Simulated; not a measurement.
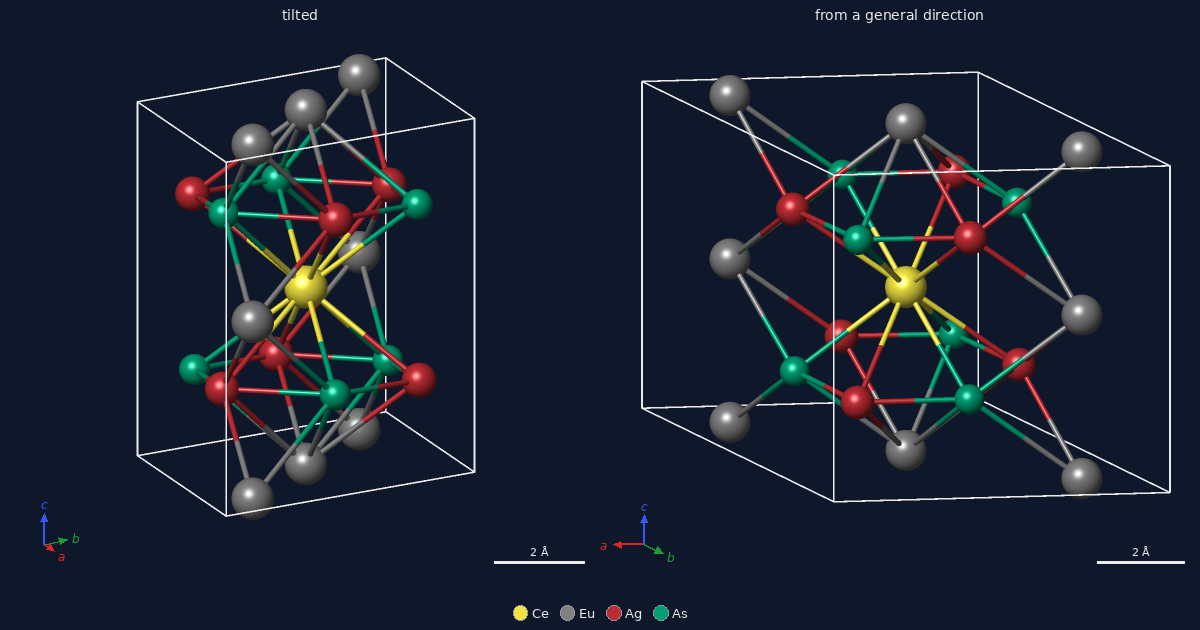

Crystal structure, ball-and-stick style, seen slightly off an axis and from a general direction. The edges of the supercell are marked. The host is EuAgAs, in a cell of 18 sites, and the cell is neutral.

Question: Where does the cell differ from the host, and how?

Answer: Cerium on an europium site (a substitutional impurity). It is bonded to six Ag and six As (about 3.3 Å to Ag, 3.3 Å to As).

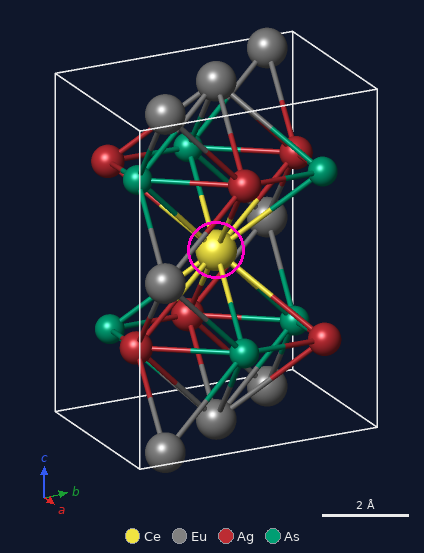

The same cell with a ring at the defect's site.

The atoms were relaxed in the host's cell with DFT r2SCAN, scalar-relativistic, plane waves, PAW.

The r2SCAN relaxation behind this (18 atoms in its input) needed 14 min (wall time) on 8 threads of Arm Neoverse V1, with a peak memory of 8.3 GiB. The machine was shared, so the time is rough. The program was a development build.
